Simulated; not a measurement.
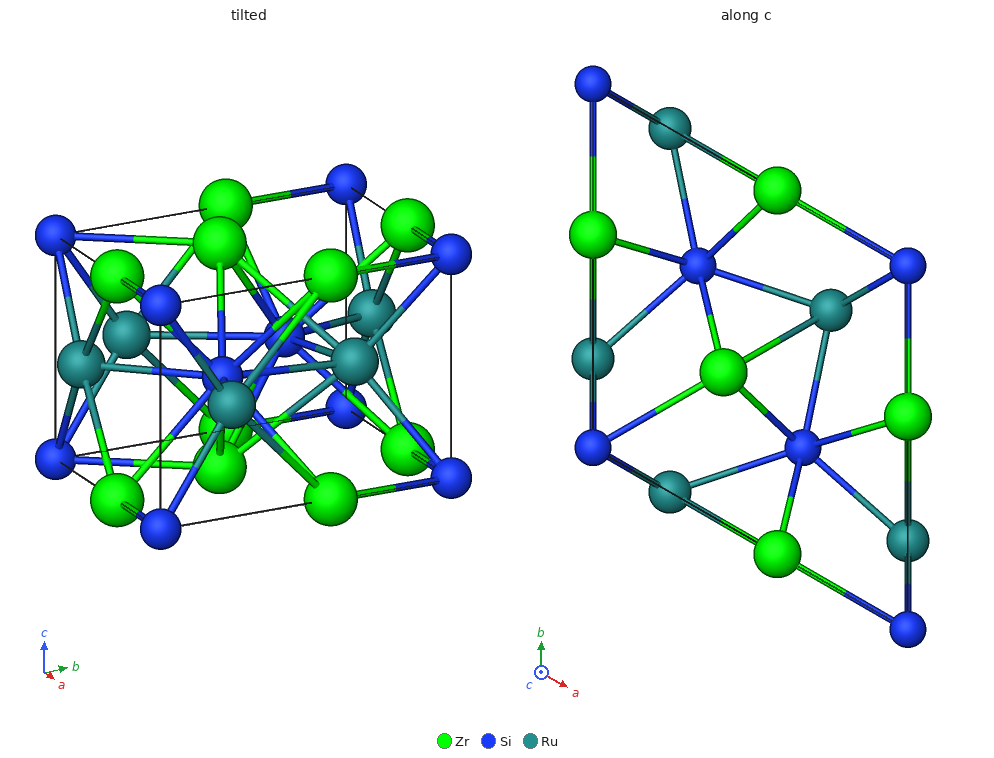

The crystal in a ball-and-stick representation, seen slightly off an axis and along the c axis. Lines trace the edges of the conventional unit cell. Cell: a = 6.63 Å, b = 6.63 Å, c = 3.68 Å, α = 90.00°, β = 90.00°, γ = 120.00°.

The initial geometry was a structure as deposited in the Crystallography Open Database. Earlier steps of the study may have refined or changed the cell and positions. It went into a calculation with the program.

What can be read from this drawing?

Answer. The structure is one of ZrSiRu. It takes space group P-62m (No. 189) on a primitive hexagonal lattice. The cell has 9 atoms, namely 3 Zr, 3 Si, 3 Ru.

Method used: unnamed code, DFT PBEsol, scalar-relativistic, plane waves, PAW. It ran with a 420 eV plane-wave basis, k-point mesh 6×6×10, Gaussian smearing of 0.1 eV, no spin polarisation.

Is it conducting or gapped at this level?

Answer. A metal: bands cross the Fermi level.

What are the atomic charges by Bader's partition?

Answer. Zr +1.47 e; Si -0.87 to +0.16 e; Ru -0.94 e.

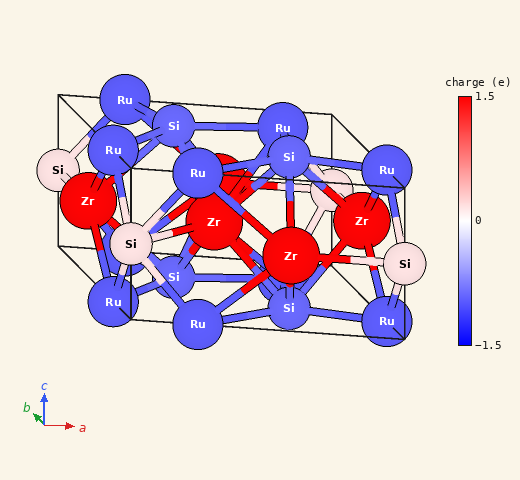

The atoms coloured by those charges. The run's cell of 9 atoms is drawn, so axes and origin can differ from the first picture.

Can this geometry be taken as optimised?

Answer. Yes. All forces vanish to within 0.01 eV/Å. The pressure is 0.0 GPa, close to zero.

A run of the PBEsol single point behind this (9 atoms in its input) took 5.4 min (wall time) on 2 threads of AMD EPYC 7571, with a peak memory of 1 GiB. Command: `dft run input.yaml --threads 2 --pin off --max-ram 5120MiB --backend cpu --events-out ev --progress --plain --runs-dir out`. The host was shared, so the time is rough. The program was a development build.
